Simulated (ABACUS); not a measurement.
**Electronic-structure run, with input and output: GaAs (part 2 of 2)**

Continued. System: GaAs (F-43m, 2 atoms in the cell). Method: Kohn-Sham DFT of a periodic cell, WC, PseudoDojo NC SR 0.4 PBEsol stringent, no spin polarisation (ABACUS 3.10.1); cutoff 1551.05 eV, fermi-dirac of 0.05 eV. The structure derives from an entry of the Crystallography Open Database. It belongs to a series of runs on one base structure; here: bands on the converged density.

Geometry of the input (Å; fractional positions):
```
0.0000  2.8268  2.8268
2.8268  0.0000  2.8268
2.8268  2.8268  0.0000
As 0.7500  0.7500  0.7500
Ga 0.0000  0.0000  0.0000
```

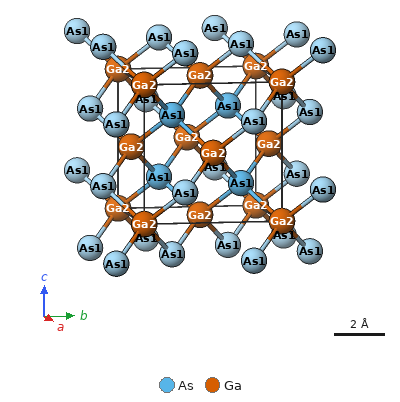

Figure 1. The structure as given in the input (ball-and-stick view of the cell 4 times as large as that of the calculation, set on its symmetry axes, seen slightly off an axis; neighbours outside the cell are drawn fainter; atoms are numbered from 1 in the order of the input).

### Log, continued
```
 k(11/102) Iter steps (avg)=14 threshold=1e-07
 k(12/102) Iter steps (avg)=14 threshold=1e-07
 k(13/102) Iter steps (avg)=14 threshold=1e-07
 k(14/102) Iter steps (avg)=13 threshold=1e-07
 k(15/102) Iter steps (avg)=13 threshold=1e-07
 k(16/102) Iter steps (avg)=12 threshold=1e-07
 k(17/102) Iter steps (avg)=12 threshold=1e-07
 k(18/102) Iter steps (avg)=13 threshold=1e-07
 k(19/102) Iter steps (avg)=13 threshold=1e-07
 k(20/102) Iter steps (avg)=13 threshold=1e-07
 k(21/102) Iter steps (avg)=13 threshold=1e-07
 k(22/102) Iter steps (avg)=13 threshold=1e-07
 k(23/102) Iter steps (avg)=12 threshold=1e-07
 k(24/102) Iter steps (avg)=14 threshold=1e-07
 k(25/102) Iter steps (avg)=13 threshold=1e-07
 k(26/102) Iter steps (avg)=14 threshold=1e-07
[... levels at 26 k points of this process ...]

 Density error is 0.00000000000
                          Error Threshold = 1.00000000000e-07
----------------------------------------------------------
     Energy           Rydberg                 eV
----------------------------------------------------------
 E_KohnSham     -1106.7632209903     -15058.2861423007
 E_KS(sigma->0) -1106.7631924616     -15058.2857541483
 E_Harris       -1106.7632209903     -15058.2861423007
 E_band         -154.8464500328      -2106.7940355180
 E_one_elec     -990.5219062340      -13476.7419186035
 E_Hartree      478.6569879635       6512.4624238216
 E_xc           -106.1287359903      -1443.9555310061
 E_Ewald        -488.7695096722      -6650.0503402079
 E_entropy(-TS) -0.0000570573        -0.0007763049
 E_descf        0.0000000000         0.0000000000
 E_exx          0.0000000000         0.0000000000
 E_Fermi        0.7274469431         9.8974234188
----------------------------------------------------------

 charge density convergence is achieved
 final etot is -15058.286142 eV
 EFERMI = 9.8974234188 eV

 STATE ENERGY(eV) AND OCCUPATIONS    NSPIN == 1
 1/26 kpoint (Cartesian) = 0.0000 0.0000 0.0000 (6231 pws)
       1       -174.786      0.0196078
       2       -133.710      0.0196078
       3       -118.343      0.0196078
       4       -118.343      0.0196078
       5       -118.343      0.0196078
       6       -84.5988      0.0196078
       7       -84.5988      0.0196078
       8       -84.5988      0.0196078
       9       -25.5442      0.0196078
      10       -25.5442      0.0196078
      11       -25.5442      0.0196078
      12       -25.5344      0.0196078
      13       -25.5344      0.0196078
      14       -5.17165      0.0196078
      15       -5.17165      0.0196078
      16       -5.17165      0.0196078
      17       -5.09384      0.0196078
      18       -5.09384      0.0196078
      19       -3.09760      0.0196078
      20        9.66689      0.0194148
      21        9.66689      0.0194148
      22        9.66689      0.0194148
      23        10.0574    0.000767733
      24        13.3696    1.35896e-32
      25        13.3696    1.35896e-32
      26        13.3696    1.35896e-32
      27        17.0284    2.25809e-64
      28        19.8369    9.09923e-89
      29        19.8369    9.09923e-89
      30        21.0959        0.00000
      31        21.0959        0.00000
      32        21.0959        0.00000
      33        23.9164        0.00000

 2/26 kpoint (Cartesian) = 0.0000 0.017688 0.0000 (6263 pws)
       1       -174.786      0.0196078
       2       -133.710      0.0196078
       3       -118.343      0.0196078
       4       -118.343      0.0196078
       5       -118.343      0.0196078
       6       -84.5988      0.0196078
       7       -84.5988      0.0196078
       8       -84.5988      0.0196078
       9       -25.5442      0.0196078
      10       -25.5441      0.0196078
      11       -25.5441      0.0196078
      12       -25.5344      0.0196078
      13       -25.5344      0.0196078
      14       -5.17540      0.0196078
      15       -5.17050      0.0196078
      16       -5.17050      0.0196078
      17       -5.09429      0.0196078
      18       -5.09354      0.0196078
      19       -3.05809      0.0196078
      20        8.94169      0.0196078
      21        9.53602      0.0195936
      22        9.53602      0.0195936
      23        10.7761    4.57724e-10
      24        13.2176    2.84001e-31
      25        13.5489    3.76679e-34
      26        13.5489    3.76679e-34
      27        17.2707    1.77274e-66
      28        19.1528    7.97115e-83
      29        19.8778    4.01839e-89
      30        21.1821        0.00000
      31        21.1821        0.00000
      32        21.5954        0.00000
      33        24.3319        0.00000

 3/26 kpoint (Cartesian) = 0.0000 0.035375 0.0000 (6250 pws)
       1       -174.786      0.0196078
       2       -133.710      0.0196078
       3       -118.343      0.0196078
       4       -118.343      0.0196078
       5       -118.343      0.0196078
       6       -84.5988      0.0196078
       7       -84.5988      0.0196078
       8       -84.5988      0.0196078
       9       -25.5442      0.0196078
      10       -25.5440      0.0196078
      11       -25.5440      0.0196078
      12       -25.5345      0.0196078
      13       -25.5343      0.0196078
      14       -5.18581      0.0196078
      15       -5.16714      0.0196078
      16       -5.16714      0.0196078
      17       -5.09569      0.0196078
      18       -5.09267      0.0196078
      19       -2.94081      0.0196078
      20        8.06367      0.0196078
      21        9.20765      0.0196078
      22        9.20765      0.0196078
      23        11.6052    2.87619e-17
      24        12.8664    3.19589e-28
      25        14.0217    2.94907e-38
      26        14.0217    2.94907e-38
      27        17.8354    2.20728e-71
      28        18.2041    1.38596e-74
      29        20.0003        0.00000
      30        21.4412        0.00000
      31        21.4412        0.00000
      32        22.1670        0.00000
      33        25.4859        0.00000

 4/26 kpoint (Cartesian) = 0.0000 0.053063 0.0000 (6258 pws)
       1       -174.786      0.0196078
       2       -133.710      0.0196078
       3       -118.343      0.0196078
       4       -118.343      0.0196078
       5       -118.343      0.0196078
       6       -84.5988      0.0196078
       7       -84.5988      0.0196078
       8       -84.5988      0.0196078
       9       -25.5443      0.0196078
      10       -25.5438      0.0196078
      11       -25.5438      0.0196078
      12       -25.5345      0.0196078
      13       -25.5342      0.0196078
      14       -5.20080      0.0196078
      15       -5.16186      0.0196078
      16       -5.16186      0.0196078
      17       -5.09815      0.0196078
      18       -5.09131      0.0196078
      19       -2.74938      0.0196078
      20        7.19764      0.0196078
      21        8.79209      0.0196078
      22        8.79209      0.0196078
      23        12.1546    4.86399e-22
      24        12.6107    5.31089e-26
      25        14.6752    6.20670e-44
      26        14.6752    6.20670e-44
      27        17.2506    2.65079e-66
      28        18.8224    5.90291e-80
      29        20.2044        0.00000
      30        21.8746        0.00000
      31        21.8746        0.00000
      32        22.6568        0.00000
      33        27.0952        0.00000

 5/26 kpoint (Cartesian) = 0.0000 0.070750 0.0000 (6254 pws)
       1       -174.786      0.0196078
       2       -133.710      0.0196078
       3       -118.343      0.0196078
       4       -118.343      0.0196078
       5       -118.343      0.0196078
       6       -84.5988      0.0196078
       7       -84.5988      0.0196078
       8       -84.5988      0.0196078
       9       -25.5445      0.0196078
      10       -25.5435      0.0196078
      11       -25.5435      0.0196078
      12       -25.5346      0.0196078
      13       -25.5341      0.0196078
      14       -5.21802      0.0196078
      15       -5.15513      0.0196078
      16       -5.15513      0.0196078
      17       -5.10154      0.0196078
      18       -5.08959      0.0196078
      19       -2.48946      0.0196078
      20        6.35338      0.0196078
      21        8.36519      0.0196078
      22        8.36519      0.0196078
      23        11.9066    6.93691e-20
      24        12.8758    2.64694e-28
      25        15.4308    1.69999e-50
      26        15.4308    1.69999e-50
      27        16.8326    1.13243e-62
      28        19.8340    9.65196e-89
      29        20.4895        0.00000
      30        22.4831        0.00000
      31        22.4831        0.00000
      32        23.1972        0.00000
      33        28.9491        0.00000

 6/26 kpoint (Cartesian) = 0.0000 0.088438 0.0000 (6254 pws)
       1       -174.786      0.0196078
       2       -133.710      0.0196078
       3       -118.343      0.0196078
       4       -118.343      0.0196078
       5       -118.343      0.0196078
       6       -84.5988      0.0196078
       7       -84.5988      0.0196078
       8       -84.5988      0.0196078
       9       -25.5446      0.0196078
      10       -25.5433      0.0196078
      11       -25.5433      0.0196078
      12       -25.5347      0.0196078
      13       -25.5339      0.0196078
      14       -5.23541      0.0196078
      15       -5.14757      0.0196078
      16       -5.14757      0.0196078
      17       -5.10556      0.0196078
      18       -5.08769      0.0196078
      19       -2.16918      0.0196078
      20        5.53775      0.0196078
      21        7.96844      0.0196078
      22        7.96844      0.0196078
      23        11.5623    6.77869e-17
      24        12.8431    5.08524e-28
      25        16.2437    1.47636e-57
      26        16.2437    1.47636e-57
      27        17.0042    3.66421e-64
      28        20.8546        0.00000
      29        20.9162        0.00000
      30        23.2658        0.00000
      31        23.2658        0.00000
      32        23.8553        0.00000
      33        27.9902        0.00000

[... levels at 20 further k points ...]

 --------------------------------------------
 !FINAL_ETOT_IS -15058.28614230073 eV
 --------------------------------------------

 Output bands in file: OUT.GaAs/BANDS_1.dat
```

### Standard output
```
1,Total thread number: 4,Local thread limit: 72
                              ABACUS v3.10.1

               Atomic-orbital Based Ab-initio Computation at UStc

 dft_functional readin is: wc
 dft_functional in pseudopot file is: PBESOL
 Please make sure this is what you need
 dft_functional readin is: wc
 dft_functional in pseudopot file is: PBESOL
 Please make sure this is what you need

%%%%%%%%%%%%%%%%%%%%%%%%%%%%%%%%%%%%%%%%%%%%%%%%%%%%%%%%%%%%%%%%%%%%%%%%%%%%%%%%%%%%%%%%%%%%%%%%%%%%%%%%%
 Warning: the number of valence electrons in pseudopotential > 5 for As: [Ar] 3d10 4s2 4p3
 Warning: the number of valence electrons in pseudopotential > 3 for Ga: [Ar] 3d10 4s2 4p1
 Pseudopotentials with additional electrons can yield (more) accurate outcomes, but may be less efficient.
 If you're confident that your chosen pseudopotential is appropriate, you can safely ignore this warning.
%%%%%%%%%%%%%%%%%%%%%%%%%%%%%%%%%%%%%%%%%%%%%%%%%%%%%%%%%%%%%%%%%%%%%%%%%%%%%%%%%%%%%%%%%%%%%%%%%%%%%%%%%

 UNIFORM GRID DIM        : 54 * 54 * 54
 UNIFORM GRID DIM(BIG)   : 54 * 54 * 54
 ---------------------------------------------------------
 ---------------------------------------------------------
 SPIN    KPOINTS         PROCESSORS  THREADS
 1       102             4           4
 ---------------------------------------------------------
 Use plane wave basis
 ---------------------------------------------------------
 ELEMENT NATOM       XC
 As      1
 Ga      1
 ---------------------------------------------------------
 Initial plane wave basis and FFT box
 ---------------------------------------------------------
 -------------------------------------------
 NONSELF-CONSISTENT :
 -------------------------------------------
 START CHARGE      : file
 ITER       ETOT/eV          EDIFF/eV         DRHO
 DA1     -1.50582861e+04   0.00000000e+00   0.0000e+00
```

### Key numbers

| quantity | value |
| --- | --- |
| outcome | converged |
| space group (tolerance 0.01 Å) | F-43m (216) |
| electrons treated | 44 |
| Fermi energy of the self-consistent step | 9.890 eV |
| gap on the band path | 0.39 eV |
| hardware | 4 threads of Intel Xeon @ 3.00GHz (Skylake/Cascade Lake), 12 GiB of memory available, shared host |
